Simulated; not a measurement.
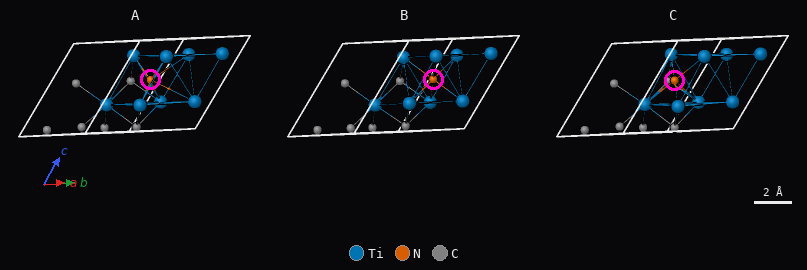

3 geometries from a converged minimum-energy path of a defect cell of composition Ti$_{8}$C$_{6}$N (15 atoms in the cell), shuffled. A ball-and-stick model of the reduced simulation cell (origin moved), seen from a free direction. The moving atom is ringed, with any periodic copies. Lengths and directions refer to the drawn axes. Bonds to atoms that aren't drawn are left out.

All numbers below come from DFT PBE, scalar-relativistic, plane waves, PAW. Run with plane-wave cutoff 420 eV; k-point mesh 5 × 5 × 5; Gaussian smearing 0.1 eV; 3 movable images; climbing image.

**Which of them lies highest in energy?**

C. In order along the path, whose images run from 0 to 4: B (image 0, 0.00 eV), A (image 1, +2.04 eV), C (image 2, +4.12 eV). The N atom travels furthest, 3.06 Å from end to end, along −b, on a straight line. At the highest image its nearest neighbour (Ti) is 1.78 Å away, against 2.16 Å at the start, and the surrounding atoms stand up to 0.21 Å off the mean of their end positions.

Limits of the set-up: the cell has an odd number of electrons but was run without spin polarisation; the periodic images lie only 6.1 Å apart, so the values are limited by the cell's size.

The run took 7.2 min on 4 threads of Arm Neoverse V2, on a shared host, peak memory 2.5 GiB.
